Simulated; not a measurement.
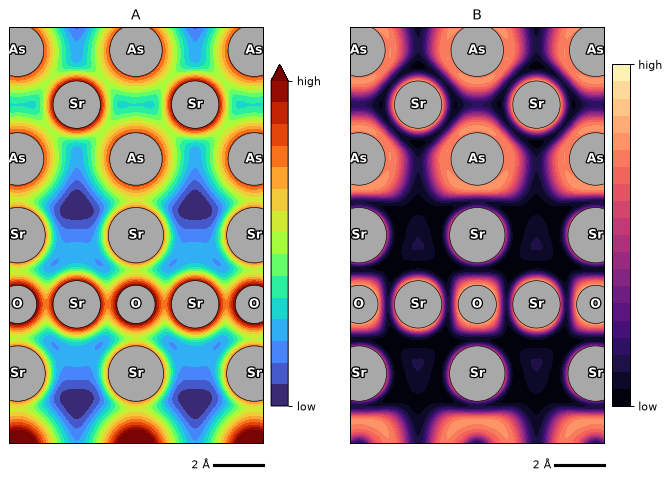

Sr4As2O: 2 fields on the (100) plane of the conventional cell, with unlabelled colour scales. Grey discs cover the atomic cores.

Space group I4/mmm; a structure from a database of computed crystals, not necessarily the ambient phase; started from the database structure prototype, which need not be the ambient phase.

Computed with DFT, r2SCAN, plane waves, PAW.

```
Sr As O
1.0
     4.84762    0.00000    0.00000
     0.00000    4.84762    0.00000
     0.00000    0.00000   16.35645
Sr As O
8 4 2
Cartesian
  2.4238 2.4238 2.8333
  0.0000 0.0000 11.0115
  0.0000 0.0000 5.3450
  2.4238 2.4238 13.5232
  0.0000 2.4238 0.0000
  2.4238 0.0000 8.1782
  2.4238 0.0000 0.0000
  0.0000 2.4238 8.1782
  2.4238 2.4238 5.9529
  0.0000 0.0000 14.1312
  0.0000 0.0000 2.2253
  2.4238 2.4238 10.4035
  2.4238 2.4238 0.0000
  0.0000 0.0000 8.1782
```

**Which field does each panel show? The fields are: electron localisation function and valence pseudo-density.**

Panel A: valence pseudo-density. Panel B: electron localisation function. From the grid: Sr–O (2.42 Å): the density is about 0.32 e/Å³ at the midpoint; the ELF peaks at about 0.85 in the valence shell of O, 0.6 Å from its nucleus, and drops to about 0.10 between the two atoms; an ionic contact with no shared pair. Sr–As (3.12 Å): the density is about 0.17 e/Å³ at the midpoint; the ELF peaks at about 0.75 in the valence shell of As, 1.2 Å from its nucleus, and drops to about 0.10 between the two atoms; no localised pair shows between them.

Run time: the r2SCAN relaxation behind this (7 atoms in its input) took 58 s on 4 threads of Arm Neoverse V1, with a peak memory of 1.3 GiB. The command was `dft run input.yaml --threads 4 --pin off --max-ram 5529MiB --backend cpu --events-out ev --progress --plain --runs-dir out`. The host was shared, so the time is rough. The program was a development build.
